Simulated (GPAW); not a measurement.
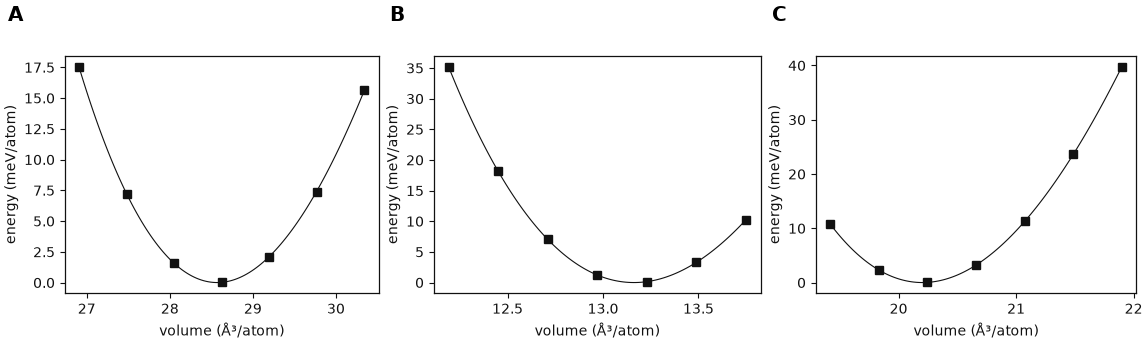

Each panel shows the energy against volume for one of these solids: BaRh₂, Fd-3m (No. 227); CdO, Fm-3m (No. 225); GaSb, F-43m (No. 216).

How it was computed, with GPAW 26.7.0: PAW DFT in plane waves, on a grid or in atomic orbitals, no spin polarisation; energies at scaled volumes of the given cell, shape and fractions fixed, counted from the fit's minimum, third-order Birch-Murnaghan fit. Level: PBE with D4.

Match the panels to the solids.

Answer. A is GaSb (energy from 0.08 meV/atom to 17.54 meV/atom, V0 28.57 Å³/atom, B0 51.4 GPa); B is CdO (energy from 0.16 meV/atom to 35.19 meV/atom, V0 13.16 Å³/atom, B0 136 GPa); C is BaRh₂ (energy from 0.04 meV/atom to 39.75 meV/atom, V0 20.2 Å³/atom, B0 105 GPa).

For BaRh₂, limits of the calculation: coarse k mesh.

Time and hardware: 3 timed runs behind this (PBE+D4 equation of state; inputs of 2 to 6 atoms) needed 1.9 to 8.1 min of wall time each, on one thread of various AMD EPYC and Arm Neoverse processors. The hosts were shared, so the times are rough.
